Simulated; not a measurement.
## Electronic structure of Al2Ru in real space

Input

```
crystal:
  lattice:
    - [0.0, 3.9022359445, 4.3083340584]
    - [2.3052671139, 0.0, 4.3083340584]
    - [2.3052671139, 3.9022359445, 0.0]
  atoms:
    - { symbol: Al, position: [0.0794346748, 0.4205653252, 0.0794346748] }
    - { symbol: Al, position: [0.4205653252, 0.0794346748, 0.4205653252] }
    - { symbol: Al, position: [0.1705653252, 0.8294346748, 0.1705653252] }
    - { symbol: Al, position: [0.8294346748, 0.1705653252, 0.8294346748] }
    - { symbol: Ru, position: [0.75, 0.75, 0.75] }
    - { symbol: Ru, position: [0.5, 0.5, 0.5] }
basis:
  ecutwfc: 500
kpoints:
  mp_grid: { grid: [10, 10, 10] }
hamiltonian:
  xc: r2scan
scf:
  occupations: { method: gaussian, width: 0.01 }
output:
  forces: true
  stress: true
  eigenvalues: true
  write_density: true
  write_potential: true
  elf: true
  volumetric_format: npy
relax:
  adjacent_minimum: "off"
  f_tol: 0.01
  max_steps: 30
  cell: { stress_tol: 0.1, fix: [volume] }
```

Run with:

```sh
dft run input.yaml --threads 1 --pin off --max-ram 2560MiB --backend cpu --events-out ev --progress --plain --runs-dir out
```

Below, planes, directions and counts refer to the conventional cell (a = 4.61 Å, b = 7.79 Å, c = 8.63 Å, α = 90.00°, β = 90.00°, γ = 90.00°).

The fields are those of the relaxed geometry.

Space group Fddd; a structure from a database of computed crystals, not necessarily the ambient phase; changed on purpose from its base cell (volume × 0.94, shape and atoms relaxed); computed pressure about 13 GPa in this cell; computed without spin polarisation.

The calculation used DFT r2SCAN, scalar-relativistic, plane waves, PAW.

Core electrons are frozen (PAW), and the valence fields are smoothed inside the atomic spheres.

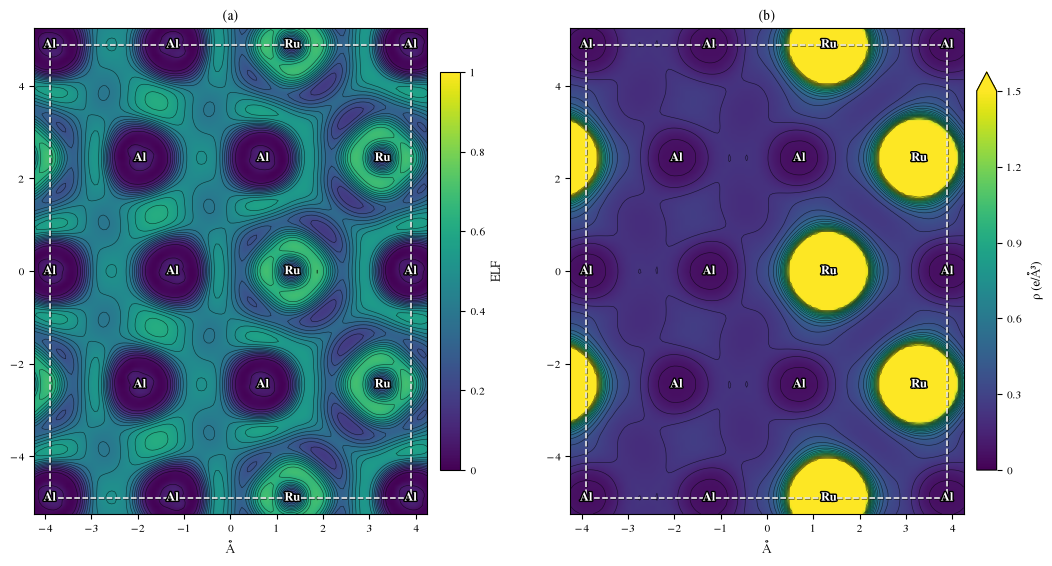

Figure 1. (a) electron localisation function; (b) valence pseudo-density on the (101) plane of the conventional cell.

Q: What do the fields say about this system?

A: Atoms in the plane: Al and Ru.
Al–Ru (2.52 Å): the density is about 0.41 e/Å³ at the midpoint; the ELF is about 0.40 at the midpoint.
Al–Al (2.54 Å): ρ is about 0.27 e/Å³ halfway; the ELF peaks at about 0.60 between the atoms.
Al–Ru (2.57 Å): ρ is about 0.38 e/Å³ halfway; the ELF is about 0.40 at the midpoint.
Between the atoms the lowest density in this plane is 0.19 e/Å³.
The features right at Ru lie inside the PAW spheres, where the map follows smoothed inner orbitals and isn't to be read closely.

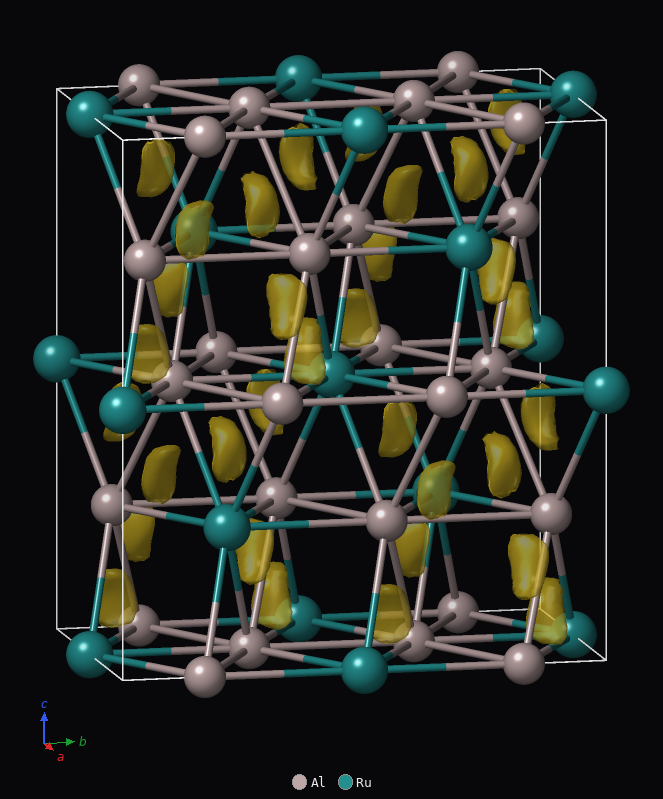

Figure 2. Isosurface of the electron localisation function at 0.65 (yellow), seen slightly off an axis. Core shells and regions of very low density are left out. Sticks mark near contacts.

Q: Where are the electrons localised?

A: The ELF exceeds this value in 32 pockets between the atoms, centred on no nucleus (multi-centre or interstitial), counted in one cell of 24 atoms. Any copies at cell faces, edges or corners count once.

Timing: the r2SCAN fixed-volume relaxation behind this (6 atoms in its input) took 94 s of wall time on one thread of Intel Xeon 6975P-C (Granite Rapids), with a peak memory of 0.91 GiB. The host was shared, and the program was a development build.
